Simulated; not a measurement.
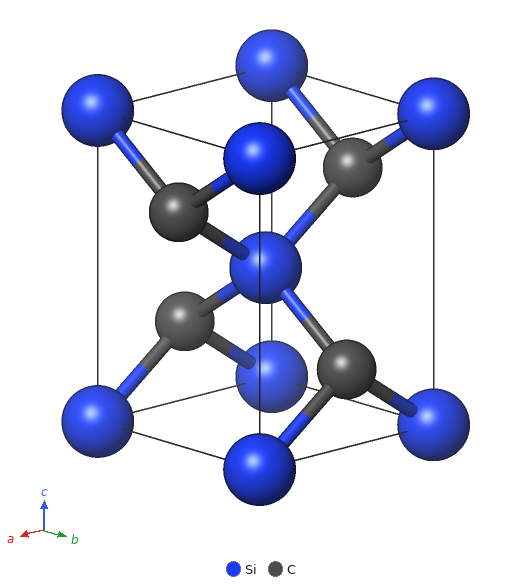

Structure drawing (ball-and-stick), viewed from a general direction. The frame is the conventional unit cell; atoms at its boundary are shown with their periodic copies.

SiC, space group I-4m2 (No. 119), a = 3.32 Å, b = 3.32 Å, c = 4.52 Å, α = 90.00°, β = 90.00°, γ = 90.00°.

Level of theory and settings: DFT PBE, scalar-relativistic, plane waves, PAW, an energy cutoff of 420 eV, k-points about 0.20 Å⁻¹ apart, Gaussian smearing of 0.05 eV, no spin polarisation.

Metal or not?

Answer. A semiconductor at this level, with a gap of 1.16 eV on the k-mesh (the true edges may lie between mesh points, so the gap can be somewhat smaller).

State the hydrostatic pressure.

Answer. The computed pressure is -25.8 GPa (stretched: it would shrink). The stress isn't hydrostatic: its largest component is 28.6 GPa in size.

Origin of the cell: a structure as deposited in the Crystallography Open Database. The cell was then strained or its atoms displaced on purpose. A calculation with the program used it as input.

At this level of theory the run's own cell isn't at rest (stretched, at -26 GPa), so its distances can differ from those at equilibrium, the more so the softer the solid.

Run time: the PBE single point behind this (2 atoms in its input) took 4.2 s on one thread of Arm Neoverse V1, with a peak memory of 0.32 GiB. Command: `dft run input.yaml --threads 1 --pin off --max-ram 2560MiB --backend cpu --events-out ev --progress --plain --runs-dir out`. The host was shared with other jobs. The program was a development build.
